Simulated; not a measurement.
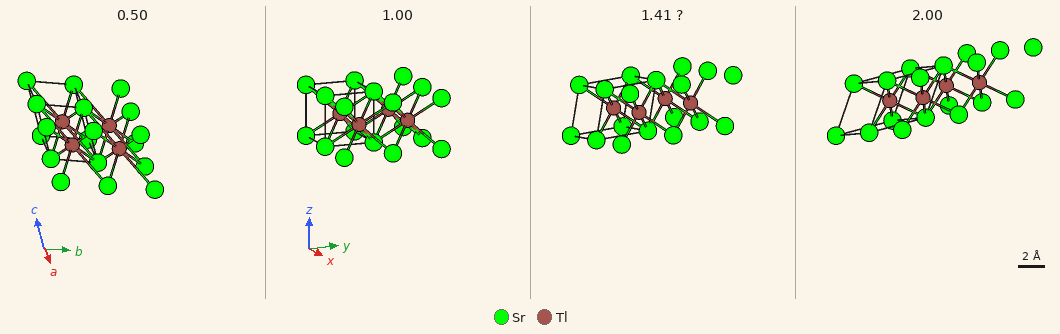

Energy scan for crystalline SrTl (Pm-3m), in which the ratio of the cell's length along [111] to its lengths across, counted as 1 for the reference, is changed at fixed volume (a trigonal path), with the atoms kept at their fractional coordinates. x, y and z are the Cartesian axes of the input. The picture is a ball-and-stick view of the cell of the calculation, repeated 2 × 2 × 1 with one cell outlined, seen slightly off an axis.

Theory: DFT PBE, scalar-relativistic, plane waves, PAW. Settings: plane-wave cutoff 420 eV; k-point mesh 16 × 16 × 16; occupations gaussian; smearing width 0.15 eV; no spin polarisation. Energies (free energies at the smearing named) are counted from the relaxed crystal.

```csv
axial ratio over its reference value,E − E(ref) (meV/atom)
0.50,3813
0.60,1591
0.71,579
0.85,106
0.93,19
1.00,0
1.20,77
1.41,?
1.70,314
2.00,350
```

**One row is withheld. What is its energy?**

A straight line between the two neighbours gives 177 meV/atom. A cubic through the four nearest rows (1.00, 1.20, 1.70, 2.00) gives, with Lagrange weights, (−0.2567)(0) + (0.8769)(77) + (0.4838)(314) + (−0.1040)(350) = 183 meV/atom. The calculation gives 201 meV/atom, so the cubic is 18 meV/atom too low and the straight line 24 meV/atom too low, as the curve bends downwards here.

The whole profile:

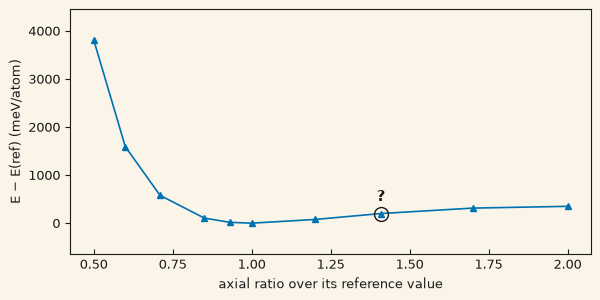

Cost: 10 of the runs behind this (PBE single point; inputs of 2 atoms) needed 8.5 to 36 s of wall time each (median 25 s), on one thread of AMD EPYC 7R43 (Zen 3). Launch command: `dft run input.yaml --threads 1 --pin off --max-ram 2560MiB --backend cpu --events-out ev --progress --plain --runs-dir out`. The hosts were shared with other jobs. The program was a development build.
